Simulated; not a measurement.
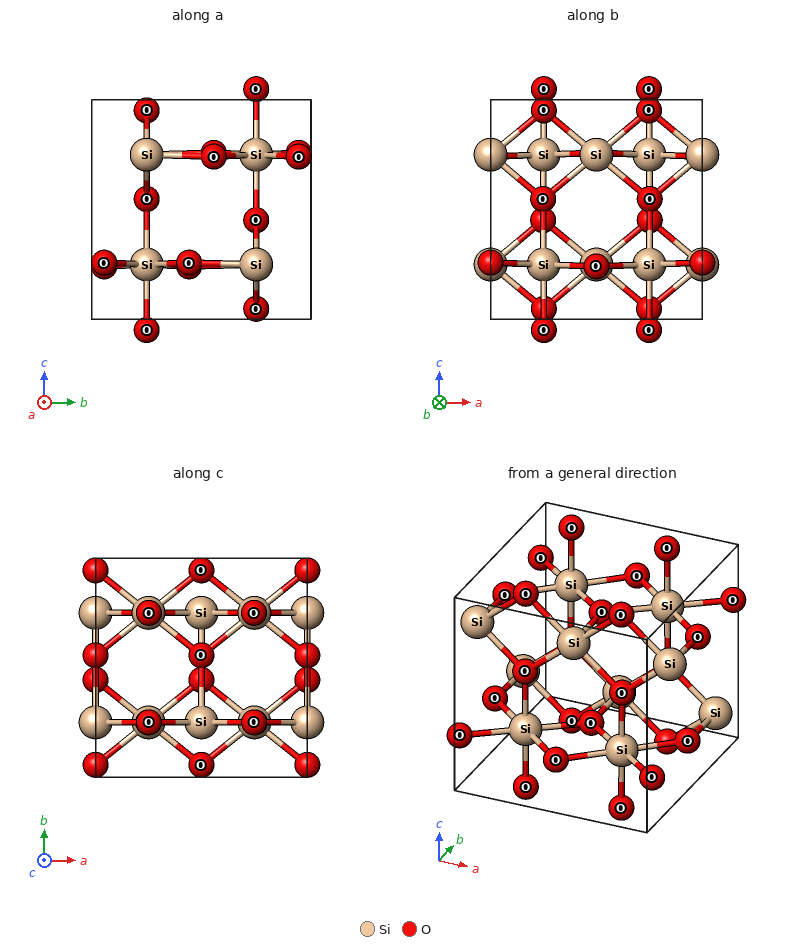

The figure gives a ball-and-stick picture of the atoms, viewed along the a axis, along the b axis, along the c axis and from a general direction. The lines enclose the conventional unit cell; boundary atoms appear with their images.

Cell dimensions are a = 6.36 Å, b = 6.58 Å, c = 6.60 Å, α = 90.00°, β = 90.00°, γ = 90.00°.

What is the chemical formula?

Answer. SiO₂. The cell holds 8 Si, 16 O, counting shared atoms by their share.

What kind of lattice is this?

Answer. Body-centred orthorhombic.

The starting point was a structure listed in the Materials Project, with elements exchanged, so it need not be a known form of the compound. The cell was then strained or its atoms displaced on purpose. An electronic-structure calculation with the program was run on it.

At this level of theory the cell isn't at rest (stretched, at -53 GPa and force components up to 1.1 eV/Å), so its distances can differ from those at equilibrium, the more so the softer the solid.

The PBEsol single point behind this (12 atoms in its input) took 26 s of wall time on 2 threads of Arm Neoverse N1, with a peak memory of 0.66 GiB. The host was shared, so the time is rough. The program was a development build.
